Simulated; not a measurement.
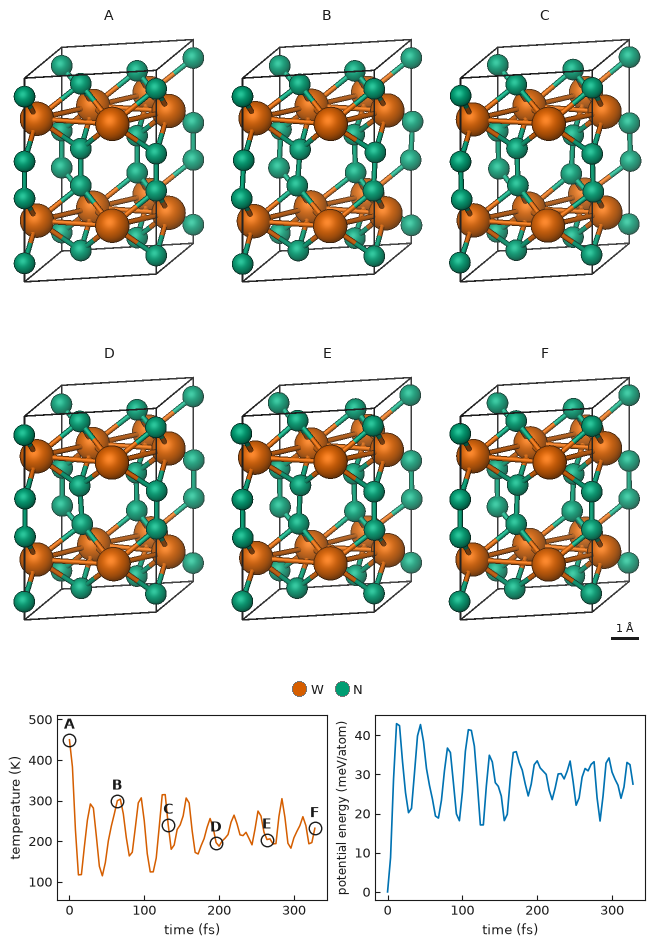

A Born-Oppenheimer molecular dynamics run of an 18-atom cell of WN₂ (set up in P-6m2), 328 fs long. Frames (A at 0 fs, B at 64 fs, C at 132 fs, D at 196 fs, E at 264 fs, F at 328 fs) and the history of the run. Style: ball-and-stick. Shown: the simulation cell, slightly off an axis. Bonds to atoms that aren't drawn are left out.

Computed with an electronic-structure code, DFT PBE, scalar-relativistic, plane waves, PAW. Run with plane-wave cutoff 420 eV; k-point mesh 2 × 2 × 2; Fermi-Dirac smearing 0.0388 eV; volume 1.01 times that of the reference cell; constant energy (NVE); velocities drawn for 450 K; time step 4 fs.

Question: What happens in this trajectory?

Answer: Root-mean-square distances from the starting positions over the second half, with the common drift of all atoms taken out: N 0.05 Å, W 0.04 Å. That is small against the typical shortest distance between atoms in the first frame, about 1.4 Å: the atoms vibrate about their sites and the arrangement holds. Over the second half the temperature averages 221 K (spread ±30 K). The potential energy in the second half lies on average 29.2 meV per atom above the first frame. The mean pressure there is 0.9 GPa. The total energy stays between 0 and 2.3 meV per atom of its start. A straight-line fit has a slope that amounts to −0.04 meV per atom over 328 fs (0.1 % of the mean kinetic energy), and the ripple about it is 5.8 % of the kinetic energy's fluctuation. That is tolerable for a short run, though not tight (an offset or drift over 2 % of the kinetic energy, or a ripple over 7 %). The time step of 4 fs is long for the fastest vibrations here (lightest element nitrogen).

Cost: 110 s on 4 threads of Arm Neoverse V2, on a shared host, peak memory 0.58 GiB.
